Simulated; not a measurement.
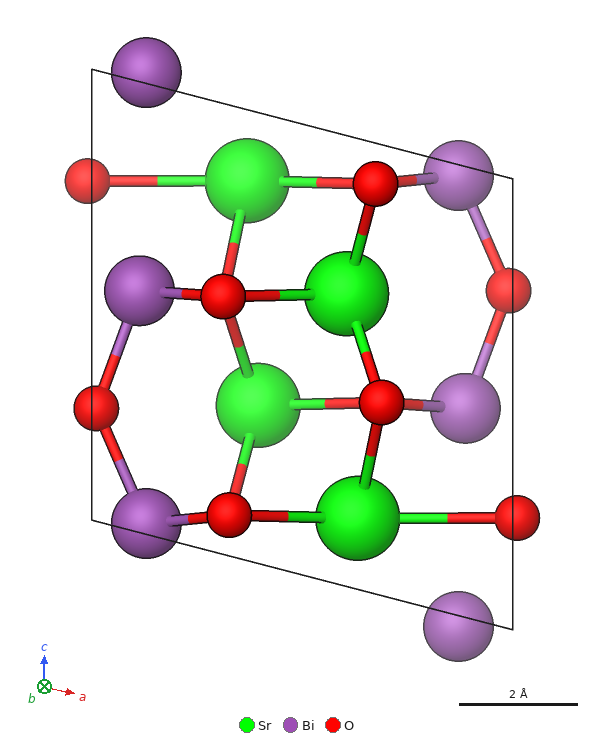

The crystal in a ball-and-stick representation, seen along the b axis. The parallelepiped is the conventional unit cell.

Cell: a = 7.41 Å, b = 6.21 Å, c = 7.68 Å, α = 90.00°, β = 104.59°, γ = 90.00°.

The composition is Sr2Bi2O5.

> Describe the environment of the Bi atoms.

Each Bi has three O in a trigonal pyramidal arrangement at about 2.1 Å.

> What kind of network do the bonds form?

With all bonds counted the structure is a three-dimensional framework. Leaving out the bonds to Sr, what remains is separate Bi2O5 groups.

The initial geometry was a structure listed in the Materials Project. Earlier steps of the study may have refined or changed the cell and positions. A calculation with the program used it as input.

The run behind this (18 atoms in its input) took 2.4 min of wall time on one thread of Arm Neoverse V2. The host was shared with other jobs. The program was a development build.
